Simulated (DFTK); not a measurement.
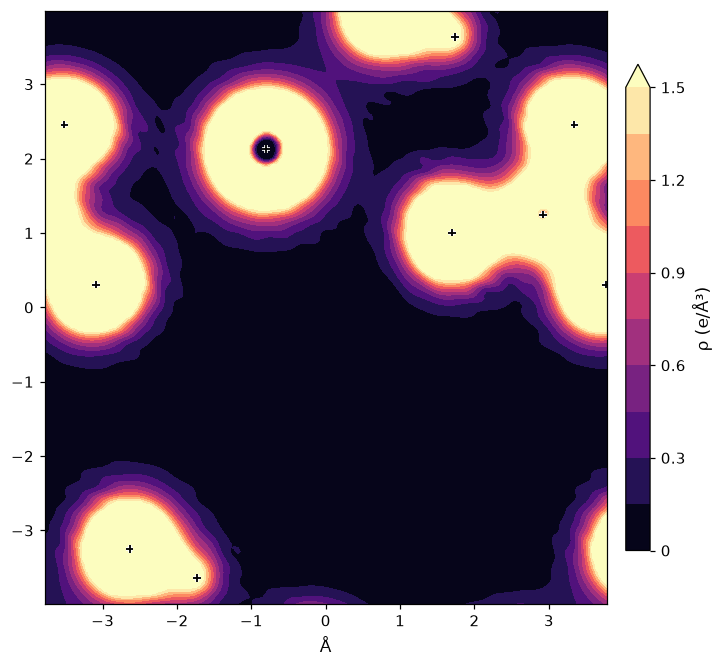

The valence pseudo-density on a plane through atoms (crosses mark nuclei in the plane).

The calculation used Kohn-Sham DFT of a periodic cell, PBE, dojo.nc.sr.PBE.v0_4_1.standard.upf in DFTK.

Candidates:
A. HPbNO4, a = 6.86 Å, b = 4.23 Å, c = 8.03 Å, α = 90.00°, β = 114.99°, γ = 90.00°. Space group P2₁/m; a generated structure, not necessarily the stable one.
B. Ti, a = 3.28 Å, b = 3.28 Å, c = 3.28 Å, α = 90.00°, β = 90.00°, γ = 90.00°. Space group Im-3m; computed pressure about −2 GPa in this cell.
C. Si, a = 3.80 Å, b = 6.33 Å, c = 3.83 Å, α = 90.00°, β = 119.14°, γ = 90.00°. Space group P2₁/m; a structure from a database of computed crystals, not necessarily the ambient phase; changed on purpose from its base cell (strain = 0.02).

**Which system is this?**

Candidate A: HPbNO4 on the (010) plane of the conventional cell, which holds H, Pb, N and O. O–H (0.99 Å): ρ is about 3.9 e/Å³ halfway. N–O (1.24 Å): ρ at the midpoint is about 3.3 e/Å³.

Cost: 3 timed runs behind this (PBE single point) needed 78 s to 40 min of wall time each, on 1 to 4 threads of AMD EPYC 7571 or Intel Xeon 6975P-C (Granite Rapids). Launch command of the longest: `julia --threads=4 run.jl`. The hosts were shared with other jobs.
